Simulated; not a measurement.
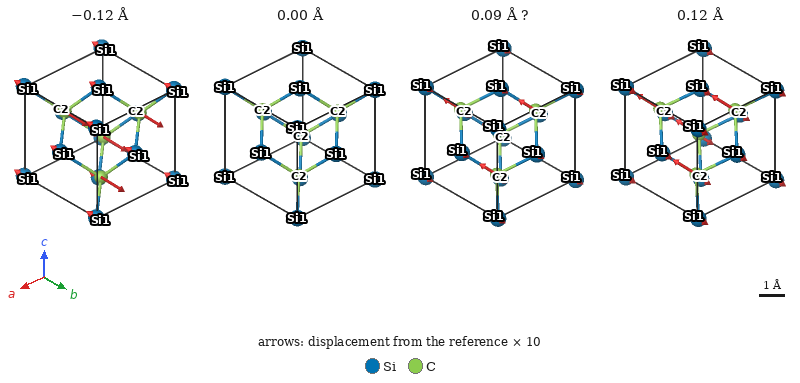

Energy scan for crystalline SiC (F-43m), in which a normal mode at the zone centre (one arbitrary combination within a set of 3 degenerate modes) is frozen in with the cell fixed, the amplitude being the largest displacement of an atom. A ball-and-stick model of the conventional cell (4 times the calculation's cell), seen from a free direction. Red arrows: displacements from the reference. Lengths and directions refer to the drawn axes.

Computed with an electronic-structure code, DFT PBE, scalar-relativistic, plane waves, PAW. (plane-wave cutoff 420 eV; k-point mesh 12 × 12 × 12; occupations gaussian; smearing width 0.05 eV; no spin polarisation). Energies (free energies at the smearing named) are counted from the cell as listed in its source, which wasn't relaxed.

| largest displacement (Å) | ΔE (meV/cell) |
| --- | --- |
| −0.120 | 224 |
| −0.090 | 134 |
| −0.060 | 63 |
| −0.030 | 17 |
| 0.000 | 0 |
| 0.030 | 19 |
| 0.060 | 81 |
| 0.090 | ? |
| 0.105 | 269 |
| 0.120 | 362 |

> Estimate the missing energy from the other rows, and compare with the calculation.

A straight line between the two neighbours gives 206 meV/cell. A cubic through the four nearest rows (0.030, 0.060, 0.105, 0.120) gives, with Lagrange weights, (−0.0667)(19) + (0.3333)(81) + (1.0667)(269) + (−0.3333)(362) = 192 meV/cell. The calculation gives 192 meV/cell, so the cubic is right to the digits shown and the straight line 14 meV/cell too high, as the curve bends upwards here.

The whole profile:

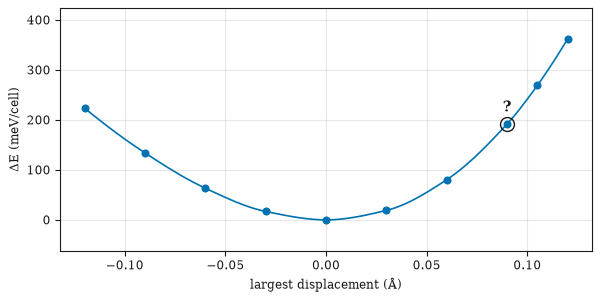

Wall times, where recorded: PBE single point (10 runs, 2 atoms), 1.5 to 2.1 s each on 1 to 2 threads; PBE phonon run, 5.2 s on 2 threads. They ran on Arm Neoverse V1 or Arm Neoverse V2. Launch command of the longest: `dft run input.yaml --threads 2 --pin off --max-ram 5120MiB --backend cpu --events-out ev --progress --plain --runs-dir out`. The times give a sense of scale, and aren't a controlled comparison. The hosts were shared, so the times are rough. The program was a development build.
